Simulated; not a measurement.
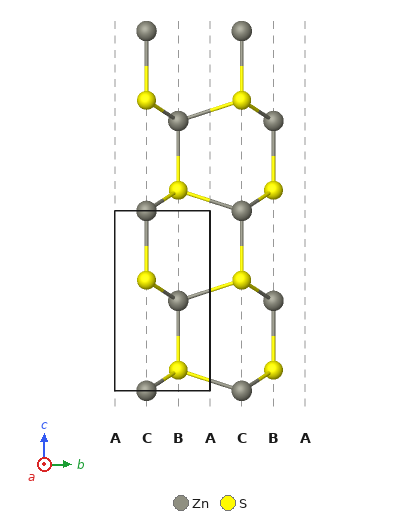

Projection along an edge of the hexagonal mesh, stacking direction c upwards. The dashed lines mark the three columns A (0, 0), B (1/3, 2/3) and C (2/3, 1/3). The sequence starts with the first layer at or above the cell's origin.

ZnS. Coordinates: a calculation's input that goes back to an entry of the Crystallography Open Database (an earlier step may have relaxed or displaced it).

Read off the stacking sequence over one period.

Answer. Zn(C) – S(B) – Zn(B) – S(C) (four layers in 6.23 Å).

How are the S layers alone stacked?

Answer. S layers alone: BC, the hexagonal close-packed type.

Which positions between or in the S layers do the other atoms fill?

Answer. Zn: two tetrahedral sites, counted in one hexagonal cell.

What short polytype symbol fits?

Answer. Polytype symbol 2H, the symbol of a tetrahedral polytype (number of double layers in the repeat and lattice).

Time and hardware: the PBE single point behind this (16 atoms in its input) took 2 s of wall time on 4 threads of Intel Xeon 6975P-C (Granite Rapids). The host was shared with other jobs. The program was a development build.
